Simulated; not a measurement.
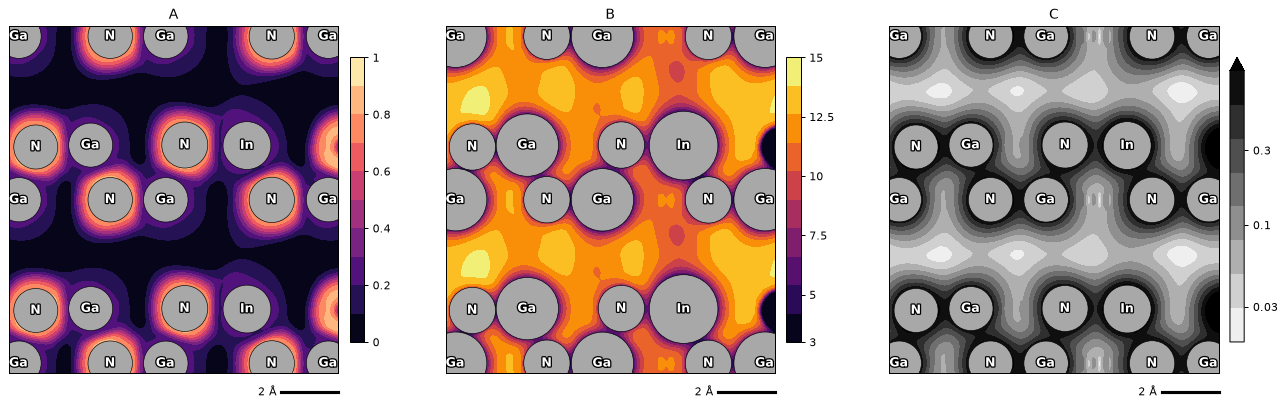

In4Ga11N17 (cell with a defect): 3 fields on the (110) plane of the calculation cell, with unlabelled colour scales. Grey discs cover the atomic cores.

Theory: DFT PBE, scalar-relativistic, plane waves, PAW.

> Which field does each panel show? The fields are: electron localisation function, electrostatic potential energy of an electron and valence pseudo-density.

Panel A: electron localisation function. Panel B: electrostatic potential energy of an electron (low next to the atoms, rising into the space between them). Panel C: valence pseudo-density.

Time and hardware: the PBE relaxation behind this took 86 s of wall time on 4 threads of Intel Xeon 6975P-C (Granite Rapids). Shared host; development build.
